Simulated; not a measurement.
Input file:

```
crystal:
  lattice:
    - [1.8454424101, 1.0654666722, 6.0488858]
    - [-1.8454424101, 1.0654666722, 6.0488858]
    - [0.0, -2.1309333445, 6.0488858]
  atoms:
    - { symbol: Li, position: [0.0, 0.0, 0.0] }
    - { symbol: Sc, position: [0.507039169, 0.507039169, 0.4859216619] }
    - { symbol: S, position: [0.75277692, 0.75277692, 0.75277692] }
    - { symbol: S, position: [0.24722308, 0.24722308, 0.24722308] }
basis:
  ecutwfc: 420
kpoints:
  mp_grid: { grid: [9, 9, 9] }
hamiltonian:
  xc: pbe
scf:
  occupations: { method: gaussian, width: 0.02 }
output:
  forces: true
  stress: true
  eigenvalues: true
  write_density: true
  write_potential: true
  elf: true
  volumetric_format: npy
```

Run with:

```sh
dft run input.yaml --threads 1 --pin off --max-ram 1331MiB --backend cpu --events-out ev --progress --plain --runs-dir out
```

Below, planes, directions and counts refer to the conventional cell (a = 6.39 Å, b = 3.69 Å, c = 6.41 Å, α = 90.00°, β = 109.41°, γ = 90.00°).

Space group Cm; a structure from a database of computed crystals, not necessarily the ambient phase; changed on purpose from its base cell (one atom moved).

The calculation used an electronic-structure code, DFT PBE, scalar-relativistic, plane waves, PAW.

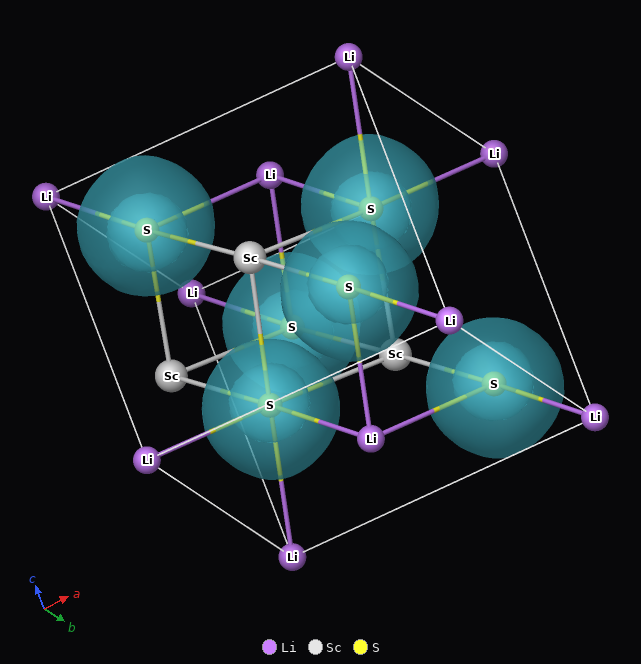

LiScS₂. Isosurface of the ELF at 0.8 (cyan), seen at an oblique angle. Core shells and regions of very low density are left out. Sticks mark near contacts.

Identify the bonds, lone pairs and shells in this picture.

Answer. The ELF exceeds this value in four regions wrapped around S (the valence shell of each), counted in one cell of 8 atoms. Any copies at cell faces, edges or corners count once. Along the contacts the grid gives the following. Sc–S (2.55 Å): the ELF peaks at about 0.85 in the valence shell of S, 0.9 Å from its nucleus, and is about 0.45 at the midpoint. Li–S (2.64 Å): the ELF peaks at about 0.85 in the valence shell of S, 0.9 Å from its nucleus, and falls to about 0 next to Li; a closed-shell, largely ionic contact.

Metal or insulator at this level of theory?

Answer. It is gapped, with a Kohn–Sham gap of 1.5 eV at the computed k-points (the band edges may lie off the mesh, which would make the gap smaller).

Time and hardware: the PBE single point behind this (4 atoms in its input) took 14 s (wall time) on one thread (processor not recorded). The program was a development build.
